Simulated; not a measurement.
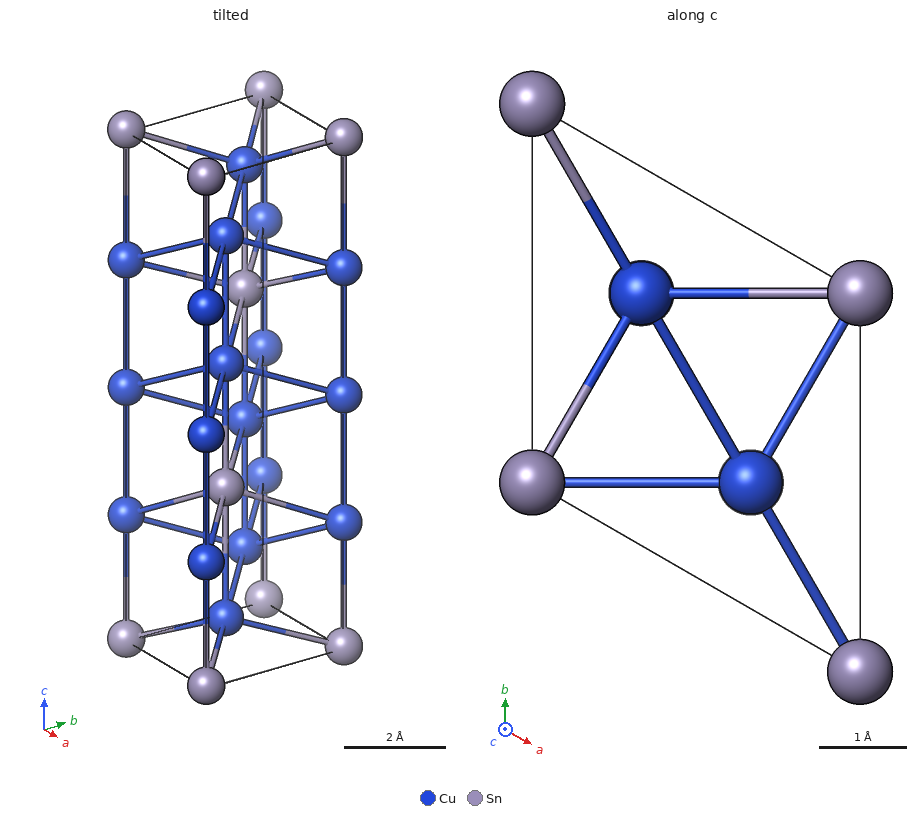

Figure: ball-and-stick view slightly off an axis and along the c axis. The parallelepiped is the conventional unit cell. Cell: a = 4.365 Å, b = 4.365 Å, c = 10.373 Å, α = 90.00°, β = 90.00°, γ = 120.00°.

Notes on the structure:

- It has the composition Cu3Sn.
- Space group: R3m (No. 160). Lattice: rhombohedral (trigonal R).
- The cell has 12 atoms, namely 9 Cu, 3 Sn.
- Neighbours within bonding distance: Cu 8 and Sn 8.

The structure was taken from a structure listed in the Materials Project. The cell was then strained or its atoms displaced on purpose. It was set up as input for a calculation with the program.

Timing: the PBE single point behind this (4 atoms in its input) was stopped at its time limit after 86 s of wall time on one thread (processor not recorded). The program was a development build.
